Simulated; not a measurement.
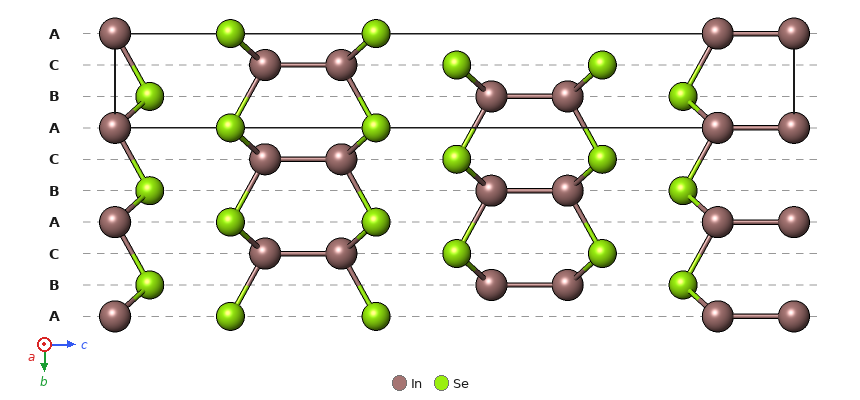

The picture looks along a close-packed row of the hexagonal mesh; c points to the right. The dashed lines mark the three columns A (0, 0), B (1/3, 2/3) and C (2/3, 1/3). The sequence starts with the first layer at or above the cell's origin.

InSe. Coordinates: a calculation's input that goes back to an entry of the Crystallography Open Database (an earlier step may have relaxed or displaced it).

Q: Give the sequence of layers in one repeat, with element and column.

A: In(A) – Se(B) – Se(A) – In(C) – In(C) – Se(A) – Se(C) – In(B) – In(B) – Se(C) – Se(B) – In(A) (twelve layers in 24.95 Å).

Heights of the layers:

| layer | atoms (column) | height (Å) | to next (Å) |
| --- | --- | --- | --- |
| 1 | In(A) | 0.00 | 1.28 |
| 2 | Se(B) | 1.28 | 2.96 |
| 3 | Se(A) | 4.24 | 1.28 |
| 4 | In(C) | 5.52 | 2.80 |
| 5 | In(C) | 8.32 | 1.28 |
| 6 | Se(A) | 9.59 | 2.96 |
| 7 | Se(C) | 12.56 | 1.28 |
| 8 | In(B) | 13.83 | 2.80 |
| 9 | In(B) | 16.63 | 1.28 |
| 10 | Se(C) | 17.91 | 2.96 |
| 11 | Se(B) | 20.87 | 1.28 |
| 12 | In(A) | 22.15 | 2.80 |

The PBEsol single point behind this (4 atoms in its input) took 91 s of wall time on one thread (processor not recorded). The program was a development build.
